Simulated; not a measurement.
A periodic structure is given below.

```cif
data_structure
_symmetry_space_group_name_H-M 'P 1'
_symmetry_Int_Tables_number 1
_cell_length_a 6.1679
_cell_length_b 7.1070
_cell_length_c 7.5475
_cell_angle_alpha 90.000
_cell_angle_beta 90.000
_cell_angle_gamma 90.000
_cell_volume 330.84
loop_
_atom_site_label
_atom_site_type_symbol
_atom_site_fract_x
_atom_site_fract_y
_atom_site_fract_z
_atom_site_occupancy
Cl1 Cl 0.50000 0.32212 0.30995 1
Cl2 Cl 0.50000 0.67788 0.80995 1
F1 F 0.27342 0.81037 0.31867 1
F2 F 0.72658 0.18963 0.81867 1
F3 F 0.27342 0.18963 0.81867 1
F4 F 0.72658 0.81037 0.31867 1
F5 F 0.50000 0.15350 0.15427 1
F6 F 0.50000 0.84650 0.65427 1
F7 F 0.50000 0.15500 0.45356 1
F8 F 0.50000 0.84500 0.95356 1
F9 F 0.50000 0.47107 0.48888 1
F10 F 0.50000 0.52893 0.98888 1
Cl3 Cl 0.00000 0.82212 0.30995 1
Cl4 Cl 0.00000 0.17788 0.80995 1
F11 F 0.77342 0.31037 0.31867 1
F12 F 0.22658 0.68963 0.81867 1
F13 F 0.77342 0.68963 0.81867 1
F14 F 0.22658 0.31037 0.31867 1
F15 F 0.00000 0.65350 0.15427 1
F16 F 0.00000 0.34650 0.65427 1
F17 F 0.00000 0.65500 0.45356 1
F18 F 0.00000 0.34500 0.95356 1
F19 F 0.00000 0.97107 0.48888 1
F20 F 0.00000 0.02893 0.98888 1
```

### Before looking at a picture, describe the arrangement of atoms.

The formula is ClF$_{5}$. The symmetry is that of Cmc2_1 (No. 36), on a base-centred orthorhombic lattice. With Z = 4, the cell contains 4 Cl, 20 F. The polyhedra are ClF5 square pyramids; they share no atoms with one another. Cl is linked to five F in a distorted square pyramidal arrangement at 1.61 to 1.72 Å. The F atoms are each bonded to one Cl at 1.61 to 1.72 Å. The bonds build separate ClF5 groups.

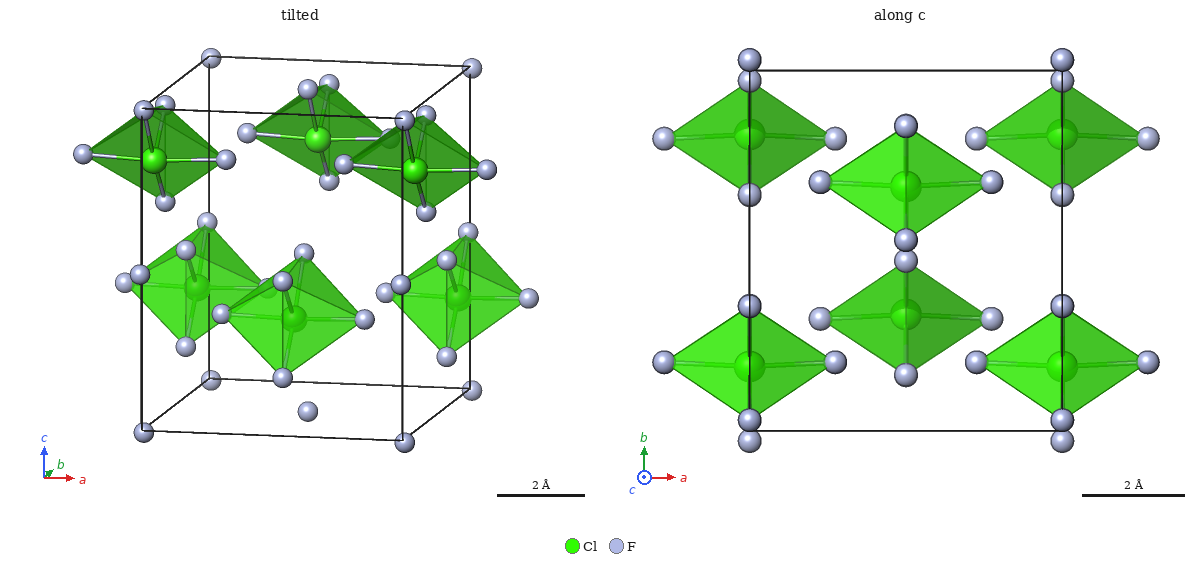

We look at a polyhedral model of the crystal slightly off an axis and along the c axis. The frame is the conventional unit cell; atoms at its boundary are shown with their periodic copies. Some neighbours outside the box are added.

Its origin is a structure based on an entry of the Materials Project. Earlier steps of the study may have refined or changed the cell and positions. It was the input of a calculation with the program.

The PBE+D3(BJ) single point behind this (12 atoms in its input) took 3.8 s of wall time on 2 threads of Intel Xeon Platinum 8581C (Emerald Rapids), with a peak memory of 0.49 GiB. The command was `dft run input.yaml --threads 2 --pin off --max-ram 5120MiB --backend cpu --events-out ev --progress --plain --runs-dir out`. The host was shared, so the time is rough. The program was a development build.
